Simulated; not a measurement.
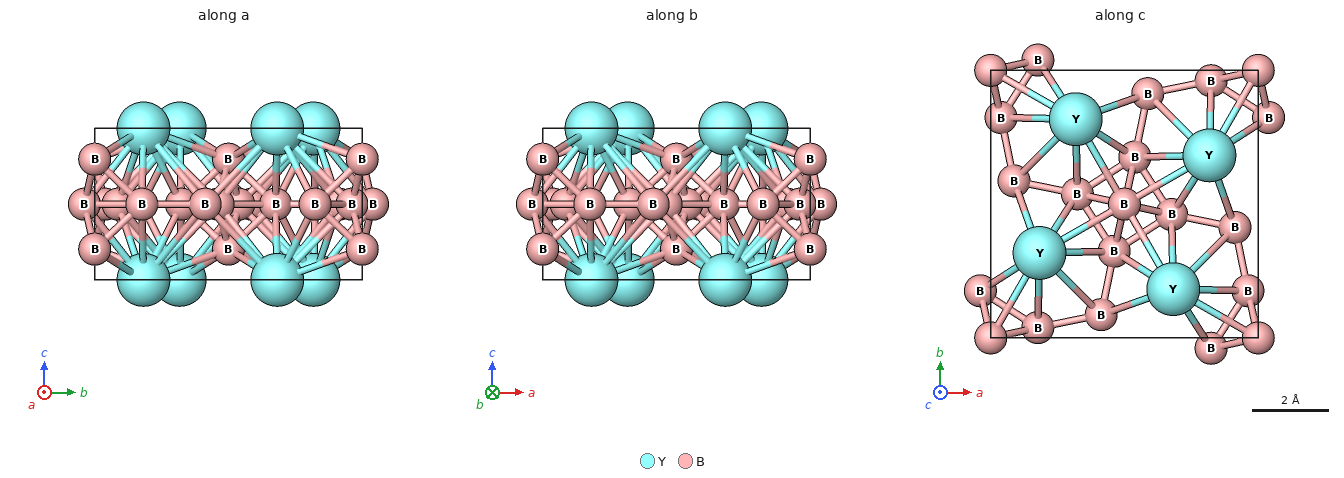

Figure: ball-and-stick view along the a axis, along the b axis and along the c axis. One conventional unit cell is outlined, and atoms on its boundary appear in each equivalent place.

Unit-cell dimensions: a = 7.103 Å, b = 7.103 Å, c = 4.021 Å, α = 90.00°, β = 90.00°, γ = 90.00°.

Bonds shown: B–B up to 1.95 Å, B–Y up to 3.45 Å (cut-off distances).

The composition is YB4.

Question: Which space group does it belong to?

Answer: P4/mbm (No. 127), with Y on 4g, B on 8j, B on 4e and B on 4h.

Question: Is the bonded network molecular, chain-like, layered or three-dimensional?

Answer: The bonds build a three-dimensional framework.

Provenance: a structure listed in the Materials Project. The final geometry of a relaxation with the program, DFT PBE, scalar-relativistic, plane waves, PAW is shown.

Timing: the PBE cell relaxation behind this (20 atoms in its input) took 4.7 min of wall time on one thread of Arm Neoverse V1, with a peak memory of 0.79 GiB. The host was shared with other jobs. The program was a development build.
